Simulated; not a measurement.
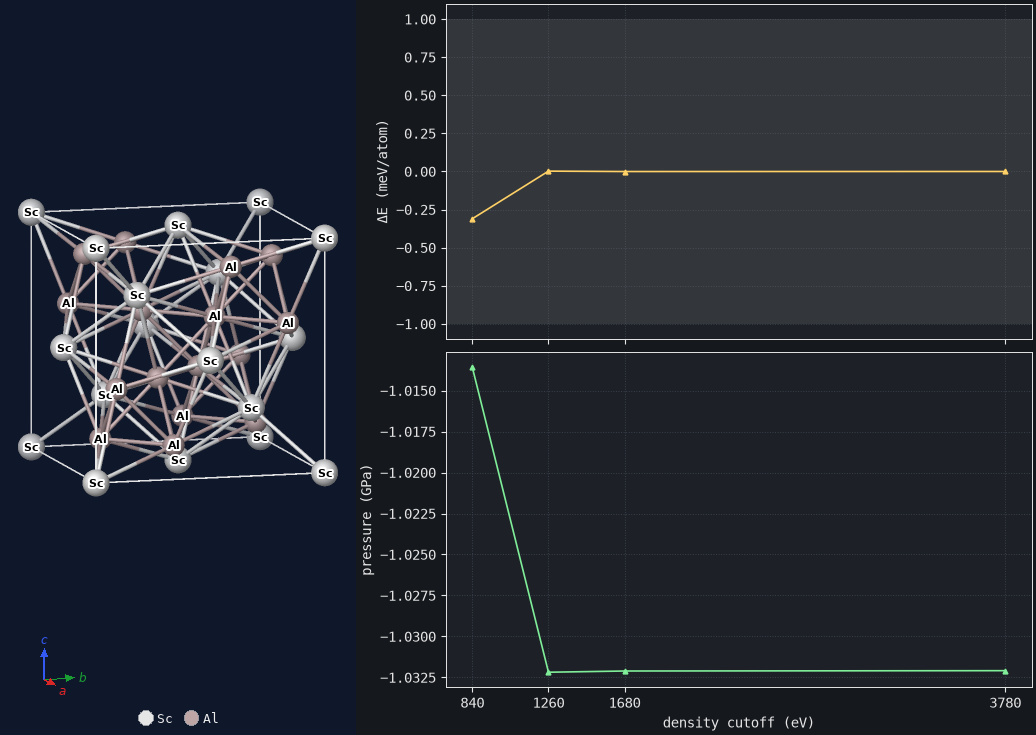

Beside the plot: the structure in its conventional cell.

One cell, run at 4 values of the density cutoff.
- system: ScAl₂ (Fd-3m, 6 atoms in the cell)
- method: DFT PBEsol, scalar-relativistic, plane waves, PAW; cutoff 420 eV, 8×8×8 k-mesh, Gaussian smearing of 0.1 eV
ΔE is the free energy less its value at the largest setting, 3780 eV.
Dashed lines or grey bands mark the tolerance: 1 meV/atom.

What is enough for the free energy to 1 meV/atom?

The free energy is within 1 meV/atom of the largest setting's value at every setting shown, 840 eV included. The largest deviation is 0.3 meV/atom.

And the pressure, to 0.1 GPa?

The pressure is within 0.1 GPa of the largest setting's value at every setting shown, 840 eV included. The largest deviation is 0.02 GPa.

Timing: 4 timed runs behind this (PBEsol single point) took 7.6 to 12 s of wall time each, on one thread of Intel Xeon Platinum 8259CL (Skylake/Cascade Lake) or Intel Xeon at 2.5 GHz (Skylake/Cascade Lake). Shared hosts; development build.
